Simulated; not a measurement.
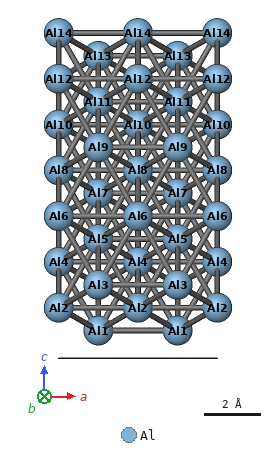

This is the input geometry for a relaxation of a slab of composition Al (cut from the Fm-3m phase). A ball-and-stick model of the 2 × 1 repeat of the cell, outlined in the plane, without the vacuum, seen along the b axis.

Case: (2 1 1) slab, atoms relaxed. The slab is the (2 1 1) face of Al.

Computed with DFT PBEsol, scalar-relativistic, plane waves, PAW.

Input
```yaml
crystal:
  lattice:
    - [2.839427007, 0.0, 0.0]
    - [0.0, 6.955147329, 0.0]
    - [0.0, 0.0, 25.6557356544]
  atoms:
    - { symbol: Al, position: [0.5, 0.6666666667, 0.2923322917] }
    - { symbol: Al, position: [0.0, 0.3333333333, 0.3242811699] }
    - { symbol: Al, position: [0.5, 0.0, 0.3562300481] }
    - { symbol: Al, position: [0.0, 0.6666666667, 0.3881789263] }
    - { symbol: Al, position: [0.5, 0.3333333333, 0.4201278045] }
    - { symbol: Al, position: [0.0, 0.0, 0.4520766827] }
    - { symbol: Al, position: [0.5, 0.6666666667, 0.4840255609] }
    - { symbol: Al, position: [0.0, 0.3333333333, 0.5159744391] }
    - { symbol: Al, position: [0.5, 0.0, 0.5479233173] }
    - { symbol: Al, position: [0.0, 0.6666666667, 0.5798721955] }
    - { symbol: Al, position: [0.5, 0.3333333333, 0.6118210737] }
    - { symbol: Al, position: [0.0, 0.0, 0.6437699519] }
    - { symbol: Al, position: [0.5, 0.6666666667, 0.6757188301] }
    - { symbol: Al, position: [0.0, 0.3333333333, 0.7076677083] }
basis:
  ecutwfc: 420
kpoints:
  mp_grid: { grid: [12, 5, 1] }
hamiltonian:
  xc: pbesol
scf:
  occupations: { method: gaussian, width: 0.1 }
output:
  forces: true
  eigenvalues: true
  write_density: true
  write_potential: true
  elf: true
  volumetric_format: npy
relax:
  adjacent_minimum: "off"
  f_tol: 0.02
  max_steps: 60
efield:
  axis: 3
  dipole_correction: true
  ramp_width: 0.04
```

Launched with:
```bash
dft run input.yaml --threads 1 --pin off --max-ram 2560MiB --backend cpu --events-out ev --progress --plain --runs-dir out
```

Predict the outcome.

The largest moves relative to the structure's centre, 0.10 Å, are those of Al3 and Al12. Al3 goes along the normal (−c). The cell stays as it was. Among the contacts that change: Al3–Al6 2.839 → 2.906 Å, Al10–Al12 2.839 → 2.896 Å, Al12–Al14 2.839 → 2.790 Å, Al11–Al12 2.839 → 2.887 Å. Over 2 geometry steps the energy falls by 35.6 meV per cell of the calculation. Largest force component: 0.24 eV/Å at the start, 0.011 eV/Å at the end.

After the run, drawn alike:

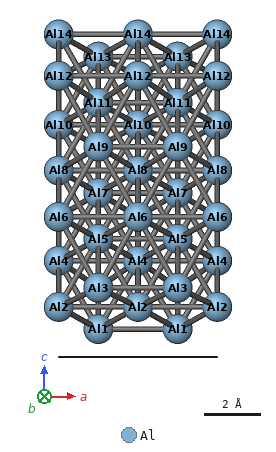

Run time: the PBEsol relaxation behind this (14 atoms in its input) needed 2 min of wall time on one thread of Arm Neoverse V2, with a peak memory of 0.67 GiB. The host was shared, and the program was a development build.
